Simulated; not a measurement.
**LiCa₄Sb₂O: geometry relaxation (part 1 of 2)**

- system: LiCa₄Sb₂O (8 atoms in the cell)
- method: DFT PBE+D3(BJ), scalar-relativistic, plane waves, PAW, no spin polarisation

The structure derives from an entry of the Crystallography Open Database. It belongs to a series of runs on one base structure; here: 1 Li put on empty site 1 of 1 host cells, relaxed. Figures and captions count atoms from 1; the log counts them from 0 in places.

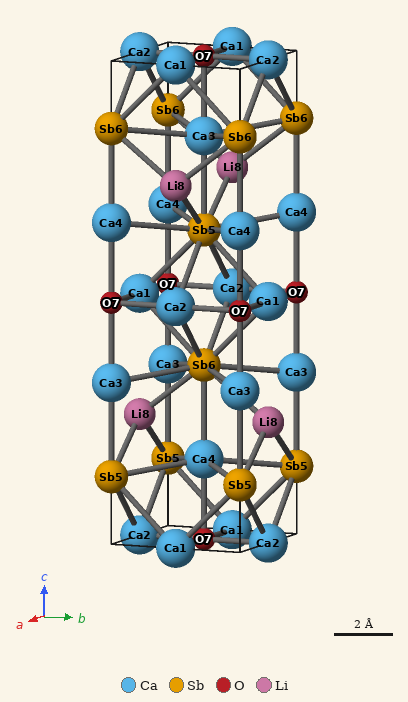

Fig. 1: The structure as given in the input (ball-and-stick view of the cell 2 times as large as that of the calculation, set on its symmetry axes, seen slightly off an axis; atoms are numbered from 1 in the order of the input).

## Input
```yaml
crystal:
  lattice:
    - [-2.437423427, 2.437423427, 8.4760485787]
    - [2.437423427, -2.437423427, 8.4760485787]
    - [2.437423427, 2.437423427, -8.4760485787]
  atoms:
    - { symbol: Ca, position: [0.5, 0.0, 0.5] }
    - { symbol: Ca, position: [0.0, 0.5, 0.5] }
    - { symbol: Ca, position: [0.3343777974, 0.3343777974, 0.0] }
    - { symbol: Ca, position: [0.6656222026, 0.6656222026, 0.0] }
    - { symbol: Sb, position: [0.139895064, 0.139895064, 0.0] }
    - { symbol: Sb, position: [0.860104936, 0.860104936, 0.0] }
    - { symbol: O, position: [0.5, 0.5, 0.0] }
    - { symbol: Li, position: [0.25, 0.75, 0.5] }
basis:
  ecutwfc: 420
kpoints:
  mp_grid: { grid: [6, 6, 6] }
hamiltonian:
  xc: pbe
  dispersion: d3bj
scf:
  occupations: { method: gaussian, width: 0.1 }
output:
  forces: true
  stress: true
  eigenvalues: true
relax:
  adjacent_minimum: "off"
  f_tol: 0.0325
  max_steps: 70
  cell: { stress_tol: 0.24 }
```

Run on 2 threads of Arm Neoverse V1, 24 GiB of memory available, shared host.

Command:
```bash
dft run input.yaml --threads 2 --pin off --max-ram 5120MiB --backend cpu --events-out ev --progress --plain --runs-dir out
```

## Log
```
basis.fft_grid_basis auto: the FFT boxes are laid along the combinations [[1, 0, 1], [0, 1, 1], [0, 0, 1]] of the cell's own vectors, 4.875, 4.875 and 9.150 Å long. The dense box has 36×36×64 points. Along the cell's own vectors, as sized, it would have 64×64×64, 3.16 times as many. Of the 8 symmetry operations that the crystal satisfies within crystal.symmetry.tolerance (time reversal apart; of a slab, those that keep its plane) the dense box along the cell's own vectors carries 8, and the one as laid loses 6 of those. basis.fft_grid_basis: typed keeps the cell's own vectors: state it where this run's energies or levels are differenced outside the engine with another run's, or held beside a run that keeps those vectors.
Engine: dft, aarch64-unknown-linux-gnu
Pseudopotentials: kind: paw
Pseudopotential: Ca, paw, valence charge 10, recommended cutoff 420 eV (normal), Ca.paw
Pseudopotential: Sb, paw, valence charge 15, recommended cutoff 420 eV (normal), Sb.paw
Pseudopotential: O, paw, valence charge 6, recommended cutoff 420 eV (normal), O.paw
Pseudopotential: Li, paw, valence charge 3, recommended cutoff 420 eV (normal), Li.paw
Functional definition: PBE
  parameter kappa = 0.804
  parameter beta = 0.06672455060314922
  exchange = pbe_x(kappa = kappa, mu = beta*pi^2/3)
  correlation = pbe_c(beta = beta)
Crystal: 8 atoms, lattice volume = 201.426 Å³
Basis set: ecut = 420 eV, 3953 PW (Γ), FFT grids on a1+a3, a2+a3, a3, exchange–correlation on 72×72×128 points (8 copies of the dense FFT grid, shifted against one another)
Bands: 48, of which v1, the nominal top of the filled ones, is band 40 counted from 1 (39 counted from 0)
Symmetry: 8 space group operations
Space group: I-4m2 (ITA 119), of the structure as read, at distance tolerance 5.9e-5 Å
k-points: 30 of 216 (time reversal used)
Non-local potential: Ca, projectors of the file, l = 0: 3, l = 1: 2, l = 2: 2
Non-local potential: Sb, projectors of the file, l = 0: 2, l = 1: 2, l = 2: 2, l = 3: 2
Non-local potential: O, projectors of the file, l = 0: 2, l = 1: 2, l = 2: 1
Non-local potential: Li, projectors of the file, l = 0: 3, l = 1: 2, l = 2: 1
PAW form: soft (Blöchl's): semilocal exchange-correlation on the pseudo side does not see the compensation charge
PAW one-centre angular grid: Ca, 110 points (default); XC on 64 Gauss nodes
PAW one-centre angular grid: Sb, 590 points (default); XC on 64 Gauss nodes
PAW one-centre angular grid: O, 110 points (default); XC on 64 Gauss nodes
PAW one-centre angular grid: Li, 110 points (default); XC on 64 Gauss nodes
Initial density: superposition of atomic densities (neutral atoms: chi_scale 0, normalization atom), corrected by the library's trained network
Initial wavefunctions: pseudopotential atomic-orbital guess
Functional: x = pbe(κ = 0.804, μ = 0.2195149727645171), c = pbe(β = 0.06672455060314922)
SCF iter   1: F=—  HF=-21018.715460 eV  |F-HF|=—  |Δ(HF+E_count)|=         —  Δρ=3.51e-3  dr2=5.57e-2  ethr=1.77e-3  ⟨swp⟩=12.2  Hψ=8235  notcnv=0
preconditioner: auto → Kerker (q_TF=auto, 2.334 Å⁻¹)  [metal: Δε(μ)=0.007 eV  Ē_g=5.676 eV  σ=0.100 eV  W_gap=0.04  n_scr=42 (ndim 8)  ℏωp=12.5 eV  f_vac=0.000  D(μ)=3.82/eV (n_scr^D=24)]
SCF iter   2: F=—  HF=-21018.709690 eV  |F-HF|=—  |Δ(HF+E_count)|=   5.77e-3  Δρ=2.25e-3  dr2=2.53e-2  ethr=7.05e-5  ⟨swp⟩=2.0  Hψ=1908  notcnv=0  defer=2
SCF iter   3: F=—  HF=-21018.706270 eV  |F-HF|=—  |Δ(HF+E_count)|=   3.42e-3  Δρ=2.52e-3  dr2=1.40e-2  ethr=3.20e-5  ⟨swp⟩=2.0  Hψ=1778  notcnv=0  defer=4
SCF iter   4: F=—  HF=-21018.703690 eV  |F-HF|=—  |Δ(HF+E_count)|=   2.58e-3  Δρ=4.17e-4  dr2=8.23e-4  ethr=1.77e-5  ⟨swp⟩=2.0  Hψ=1753  notcnv=0  defer=3
SCF iter   5: F=—  HF=-21018.703632 eV  |F-HF|=—  |Δ(HF+E_count)|=   5.78e-5  Δρ=1.53e-4  dr2=1.93e-4  ethr=1.04e-6  ⟨swp⟩=2.0  Hψ=1724  notcnv=0  defer=3
SCF iter   6: F=—  HF=-21018.703593 eV  |F-HF|=—  |Δ(HF+E_count)|=   3.92e-5  Δρ=6.11e-5  dr2=2.51e-5  ethr=2.44e-7  ⟨swp⟩=2.0  Hψ=1749  notcnv=0  defer=3
SCF iter   7: F=—  HF=-21018.703689 eV  |F-HF|=—  |Δ(HF+E_count)|=   9.62e-5  Δρ=2.36e-5  dr2=2.85e-6  ethr=3.18e-8  ⟨swp⟩=2.0  Hψ=2495  notcnv=0  defer=33
SCF iter   8: F=—  HF=-21018.703689 eV  |F-HF|=—  |Δ(HF+E_count)|=   8.19e-9  Δρ=7.94e-6  dr2=3.46e-7  ethr=3.61e-9  ⟨swp⟩=2.0  Hψ=1774  notcnv=0  defer=33
SCF iter   9: F=-21018.703689 eV  HF=-21018.703689 eV  |F-HF|=9.63e-9  |Δ(HF+E_count)|=   2.98e-8  Δρ=2.77e-6  dr2=3.89e-8  ethr=1.27e-10  ⟨swp⟩=12.2  Hψ=6612  notcnv=0
SCF 1 converged in 9 iterations: F = -21018.703689 eV  dr2 = 3.89e-8
  greatest PAW one-centre occupation: 1.000 electrons in one spin orbital (limit 2), on the Li atom at site 7 (counted from 0), in its partial waves of l = 0
relax step   1: F+E_penalty+E_count = -21018.70368943 eV  Δ(F+E_penalty+E_count) = +0.000e0 eV  max|allowed force component| = 7.719e-1 eV/Å  Δτ_max = 0.0000 Å  P = -4.858 GPa  Ω = 201.426 Å³  (9 SCF iters, dr2 threshold 1.00e-7 eV, accepted)
Crystal: 8 atoms, lattice volume = 181.674 Å³
Basis set: ecut = 420 eV, 3579 PW (Γ), FFT grids on a1+a3, a2+a3, a3, exchange–correlation on 72×72×128 points (8 copies of the dense FFT grid, shifted against one another)
Initial density: handed on by an earlier stage of this run
Initial wavefunctions: those handed on with the density
iter 1 solved again at ethr=8.69e-4 eV; its pass at ethr=3.10e-3 eV (dr2=6.87e-1 eV) is discarded
SCF iter   1: F=—  HF=-21019.440516 eV  |F-HF|=—  |Δ(HF+E_count)|=         —  Δρ=9.59e-3  dr2=6.83e-1  ethr=8.69e-4  ⟨swp⟩=1.0  Hψ=8045  notcnv=0
preconditioner: auto → Kerker (q_TF=auto, 2.375 Å⁻¹)  [metal: Δε(μ)=0.018 eV  Ē_g=5.986 eV  σ=0.100 eV  W_gap=0.10  n_scr=42 (ndim 8)  ℏωp=13.2 eV  f_vac=0.000  D(μ)=6.64/eV (n_scr^D=50)]
SCF iter   2: F=—  HF=-21019.354046 eV  |F-HF|=—  |Δ(HF+E_count)|=   8.65e-2  Δρ=5.64e-3  dr2=2.62e-1  ethr=8.64e-4  ⟨swp⟩=2.1  Hψ=1662  notcnv=0
SCF iter   3: F=—  HF=-21019.309615 eV  |F-HF|=—  |Δ(HF+E_count)|=   4.44e-2  Δρ=2.79e-3  dr2=1.99e-2  ethr=3.31e-4  ⟨swp⟩=2.8  Hψ=1970  notcnv=0
SCF iter   4: F=—  HF=-21019.306831 eV  |F-HF|=—  |Δ(HF+E_count)|=   2.78e-3  Δρ=1.11e-3  dr2=5.08e-3  ethr=2.52e-5  ⟨swp⟩=2.0  Hψ=2017  notcnv=0  defer=1
SCF iter   5: F=—  HF=-21019.306003 eV  |F-HF|=—  |Δ(HF+E_count)|=   8.28e-4  Δρ=4.36e-4  dr2=8.80e-4  ethr=6.43e-6  ⟨swp⟩=2.0  Hψ=1768  notcnv=0  defer=1
SCF iter   6: F=—  HF=-21019.305871 eV  |F-HF|=—  |Δ(HF+E_count)|=   1.32e-4  Δρ=1.24e-4  dr2=5.79e-5  ethr=1.11e-6  ⟨swp⟩=2.0  Hψ=1732  notcnv=0  defer=1
SCF iter   7: F=—  HF=-21019.305978 eV  |F-HF|=—  |Δ(HF+E_count)|=   1.07e-4  Δρ=4.47e-5  dr2=7.80e-6  ethr=7.33e-8  ⟨swp⟩=2.0  Hψ=1762  notcnv=0  defer=1
SCF iter   8: F=-21019.305980 eV  HF=-21019.305980 eV  |F-HF|=1.05e-7  |Δ(HF+E_count)|=   1.85e-6  Δρ=1.26e-5  dr2=6.97e-7  ethr=1.01e-9  ⟨swp⟩=9.8  Hψ=6899  notcnv=0
the search or the solves at the SCF's close seem to have found levels that the self-consistency loop had missed (the run counts 1). By its estimate they hold under 1e-12 electrons; where the run keeps them, the occupations were computed again with them
SCF 2 converged in 8 iterations: F = -21019.305980 eV  dr2 = 6.97e-7
relax step   2: F+E_penalty+E_count = -21019.30598011 eV  Δ(F+E_penalty+E_count) = -6.023e-1 eV  max|allowed force component| = 9.054e-2 eV/Å  Δτ_max = 0.1946 Å  P = -0.940 GPa  Ω = 181.674 Å³  energy of the carried Pulay correction = +9.330e-3 eV  (8 SCF iters, dr2 threshold 8.00e-7 eV, accepted)
Crystal: 8 atoms, lattice volume = 176.695 Å³
Basis set: ecut = 420 eV, 3435 PW (Γ), FFT grids on a1+a3, a2+a3, a3, exchange–correlation on 72×72×128 points (8 copies of the dense FFT grid, shifted against one another)
iter 1 solved again at ethr=1.69e-5 eV; its pass at ethr=3.10e-3 eV (dr2=1.34e-2 eV) is discarded
SCF iter   1: F=—  HF=-21019.322911 eV  |F-HF|=—  |Δ(HF+E_count)|=         —  Δρ=1.60e-3  dr2=1.45e-2  ethr=1.69e-5  ⟨swp⟩=2.2  Hψ=7513  notcnv=0
preconditioner: auto → Kerker (q_TF=auto, 2.386 Å⁻¹)  [metal: Δε(μ)=0.006 eV  Ē_g=6.144 eV  σ=0.100 eV  W_gap=0.04  n_scr=42 (ndim 8)  ℏωp=13.4 eV  f_vac=0.001  D(μ)=6.33/eV (n_scr^D=50)]
SCF iter   2: F=—  HF=-21019.320920 eV  |F-HF|=—  |Δ(HF+E_count)|=   1.99e-3  Δρ=9.73e-4  dr2=5.71e-3  ethr=1.69e-5  ⟨swp⟩=1.6  Hψ=1514  notcnv=0
SCF iter   3: F=—  HF=-21019.319931 eV  |F-HF|=—  |Δ(HF+E_count)|=   9.89e-4  Δρ=6.09e-4  dr2=8.42e-4  ethr=7.23e-6  ⟨swp⟩=2.0  Hψ=1762  notcnv=0
SCF iter   4: F=—  HF=-21019.319788 eV  |F-HF|=—  |Δ(HF+E_count)|=   1.43e-4  Δρ=1.72e-4  dr2=1.57e-4  ethr=1.07e-6  ⟨swp⟩=2.0  Hψ=1830  notcnv=0
SCF iter   5: F=—  HF=-21019.319828 eV  |F-HF|=—  |Δ(HF+E_count)|=   3.98e-5  Δρ=7.70e-5  dr2=2.90e-5  ethr=1.99e-7  ⟨swp⟩=2.0  Hψ=1753  notcnv=0
SCF iter   6: F=—  HF=-21019.319824 eV  |F-HF|=—  |Δ(HF+E_count)|=   3.99e-6  Δρ=2.29e-5  dr2=1.93e-6  ethr=3.67e-8  ⟨swp⟩=2.0  Hψ=1805  notcnv=0
SCF iter   7: F=-21019.319824 eV  HF=-21019.319824 eV  |F-HF|=1.08e-8  |Δ(HF+E_count)|=   3.83e-7  Δρ=8.81e-6  dr2=2.44e-7  ethr=1.01e-9  ⟨swp⟩=8.2  Hψ=6130  notcnv=0
SCF 3 converged in 7 iterations: F = -21019.319824 eV  dr2 = 2.44e-7
relax step   3: F+E_penalty+E_count = -21019.31982419 eV  Δ(F+E_penalty+E_count) = -1.384e-2 eV  max|allowed force component| = 7.829e-2 eV/Å  Δτ_max = 0.0168 Å  P = +0.517 GPa  Ω = 176.695 Å³  energy of the carried Pulay correction = +1.184e-2 eV  (7 SCF iters, dr2 threshold 8.00e-7 eV, accepted)
Crystal: 8 atoms, lattice volume = 178.291 Å³
Basis set: ecut = 420 eV, 3483 PW (Γ), FFT grids on a1+a3, a2+a3, a3, exchange–correlation on 72×72×128 points (8 copies of the dense FFT grid, shifted against one another)
iter 1 solved again at ethr=9.08e-7 eV; its pass at ethr=3.10e-3 eV (dr2=7.17e-4 eV) is discarded
SCF iter   1: F=—  HF=-21019.322599 eV  |F-HF|=—  |Δ(HF+E_count)|=         —  Δρ=6.28e-4  dr2=9.11e-4  ethr=9.08e-7  ⟨swp⟩=3.0  Hψ=7593  notcnv=0
preconditioner: auto → Kerker (q_TF=auto, 2.382 Å⁻¹)  [metal: Δε(μ)=0.018 eV  Ē_g=6.164 eV  σ=0.100 eV  W_gap=0.10  n_scr=42 (ndim 8)  ℏωp=13.3 eV  f_vac=0.001  D(μ)=6.22/eV (n_scr^D=50)]
SCF iter   2: F=—  HF=-21019.322417 eV  |F-HF|=—  |Δ(HF+E_count)|=   1.83e-4  Δρ=3.68e-4  dr2=2.83e-4  ethr=9.08e-7  ⟨swp⟩=2.0  Hψ=1742  notcnv=0
SCF iter   3: F=—  HF=-21019.322324 eV  |F-HF|=—  |Δ(HF+E_count)|=   9.29e-5  Δρ=1.87e-4  dr2=7.26e-5  ethr=3.59e-7  ⟨swp⟩=2.0  Hψ=1834  notcnv=0
SCF iter   4: F=—  HF=-21019.322311 eV  |F-HF|=—  |Δ(HF+E_count)|=   1.29e-5  Δρ=4.33e-5  dr2=9.07e-6  ethr=9.19e-8  ⟨swp⟩=2.0  Hψ=1822  notcnv=0
SCF iter   5: F=—  HF=-21019.322310 eV  |F-HF|=—  |Δ(HF+E_count)|=   4.36e-7  Δρ=1.65e-5  dr2=1.79e-6  ethr=1.15e-8  ⟨swp⟩=2.0  Hψ=1647  notcnv=0
SCF iter   6: F=-21019.322310 eV  HF=-21019.322310 eV  |F-HF|=2.81e-8  |Δ(HF+E_count)|=   1.81e-7  Δρ=5.49e-6  dr2=1.51e-7  ethr=9.39e-10  ⟨swp⟩=7.5  Hψ=5880  notcnv=0
SCF 4 converged in 6 iterations: F = -21019.322310 eV  dr2 = 1.51e-7
relax step   4: F+E_penalty+E_count = -21019.32231013 eV  Δ(F+E_penalty+E_count) = -2.486e-3 eV  max|allowed force component| = 2.656e-2 eV/Å  Δτ_max = 0.0158 Å  P = +0.007 GPa  Ω = 178.291 Å³  energy of the carried Pulay correction = +1.103e-2 eV  (6 SCF iters, dr2 threshold 7.42e-7 eV, accepted)
Basis set: ecut = 420 eV, 3483 PW (Γ), FFT grids on a1+a3, a2+a3, a3, exchange–correlation on 64×64×120 points (8 copies of the dense FFT grid, shifted against one another)
Initial wavefunctions: pseudopotential atomic-orbital guess (no wavefunctions were taken with the density)
iter 1 solved again at ethr=5.51e-7 eV; its pass at ethr=3.10e-3 eV (dr2=4.35e-4 eV) is discarded
SCF iter   1: F=—  HF=-21019.315747 eV  |F-HF|=—  |Δ(HF+E_count)|=         —  Δρ=2.50e-4  dr2=1.59e-5  ethr=5.51e-7  ⟨swp⟩=3.4  Hψ=11338  notcnv=0
preconditioner: auto → Kerker (q_TF=auto, 2.382 Å⁻¹)  [metal: Δε(μ)=0.016 eV  Ē_g=6.155 eV  σ=0.100 eV  W_gap=0.09  n_scr=42 (ndim 8)  ℏωp=13.3 eV  f_vac=0.001  D(μ)=6.24/eV (n_scr^D=50)]
SCF iter   2: F=—  HF=-21019.315830 eV  |F-HF|=—  |Δ(HF+E_count)|=   8.23e-5  Δρ=1.24e-4  dr2=5.42e-6  ethr=2.01e-8  ⟨swp⟩=2.0  Hψ=2144  notcnv=0
SCF iter   3: F=—  HF=-21019.315837 eV  |F-HF|=—  |Δ(HF+E_count)|=   7.45e-6  Δρ=5.40e-5  dr2=6.81e-7  ethr=6.86e-9  ⟨swp⟩=2.0  Hψ=1633  notcnv=0
SCF iter   4: F=—  HF=-21019.315839 eV  |F-HF|=—  |Δ(HF+E_count)|=   1.80e-6  Δρ=2.36e-6  dr2=2.09e-8  ethr=8.62e-10  ⟨swp⟩=2.0  Hψ=2106  notcnv=0
SCF iter   5: F=—  HF=-21019.315839 eV  |F-HF|=—  |Δ(HF+E_count)|=   3.07e-9  Δρ=9.10e-7  dr2=4.97e-9  ethr=2.65e-11  ⟨swp⟩=2.0  Hψ=1748  notcnv=0
SCF iter   6: F=-21019.315839 eV  HF=-21019.315839 eV  |F-HF|=3.27e-10  |Δ(HF+E_count)|=  1.78e-10  Δρ=3.09e-7  dr2=6.58e-10  ethr=2.33e-12  ⟨swp⟩=7.5  Hψ=5286  notcnv=0
SCF 5 converged in 6 iterations: F = -21019.315839 eV  dr2 = 6.58e-10
relax step   5: F+E_penalty+E_count = -21019.31583907 eV  Δ(F+E_penalty+E_count) = +6.471e-3 eV  max|allowed force component| = 2.654e-2 eV/Å  Δτ_max = 0.0000 Å  P = -0.049 GPa  Ω = 178.291 Å³  stress off target by 1.02e-1 GPa  SCF on the basis re-selected at this cell (its energy is not comparable with the rows above)  (6 SCF iters)
```

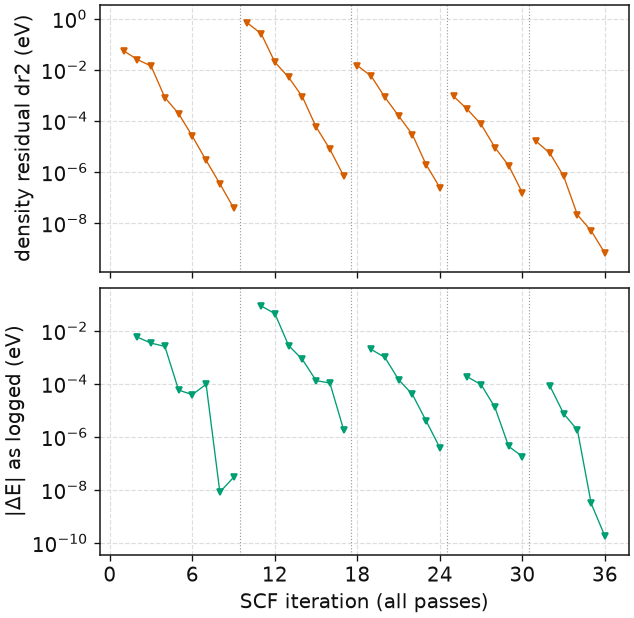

Fig. 2: Convergence of the self-consistent field: density residual dr2 and size of the energy change against the SCF iteration. The dotted lines part the SCF passes of the relaxation: geometry steps, rejected trials and re-solves on a re-selected basis. The 5 passes take 6 to 9 iterations each, 36 in all.

Timing: the PBE+D3(BJ) cell relaxation behind this (8 atoms in its input) took 76 s (wall time) on 2 threads of Arm Neoverse V1. The machine was shared, and the program was a development build.
